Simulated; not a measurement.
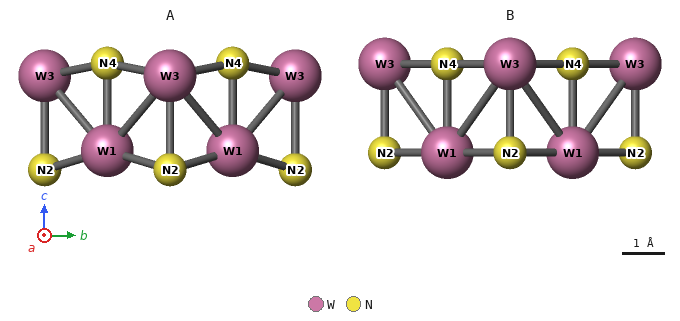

Two geometries of a slab of composition WN (cut from the Fm-3m phase), drawn at one scale. One is the start of a relaxation, the other its converged end. The picture is a ball-and-stick view of the atoms within 4.2 Å of the atom that moves most (axes of the 2 × 2 repeat of the cell, outlined in the plane, without the vacuum), seen along the a axis.

Method: DFT PBEsol, scalar-relativistic, plane waves, PAW. Set-up: plane-wave cutoff 420 eV; k-point mesh 11 × 11 × 1; occupations gaussian; smearing width 0.1 eV; no spin polarisation; dipole correction; atoms relaxed in a fixed cell; force threshold 0.02 eV/Å; at most 60 steps.

Q: Which of the two is the end point?

A: Structure A is the relaxed one. Case: (1 0 0) slab, atoms relaxed. The slab is the (1 0 0) face of WN. The energy falls by 2.528 eV per cell of the calculation in 8 accepted moves (9 points after the start). The largest force component goes from 2 to 0.0036 eV/Å. The line search rejected the trial step at point 3 of the run, counted from 0. The largest moves relative to the layer's centre, 0.41 Å, are those of N2 and N12. N2 goes along the normal (−c). By element the largest moves are N 0.41 Å, W 0.29 Å. The cell stays as it was. Among the contacts that change: W1–W3 3.048 → 2.822 Å, N2–W3 2.155 → 2.282 Å, W1–N2 2.155 → 2.204 Å, W1–N4 2.155 → 2.126 Å. Bond angles that change, for instance: W1–N2–W1 180.0° → 155.9°, W1–N2–W3 90.0° → 77.9°, W1–N2–W1 90.0° → 87.5°. The run took of the order of 4 core-minutes on a shared host.
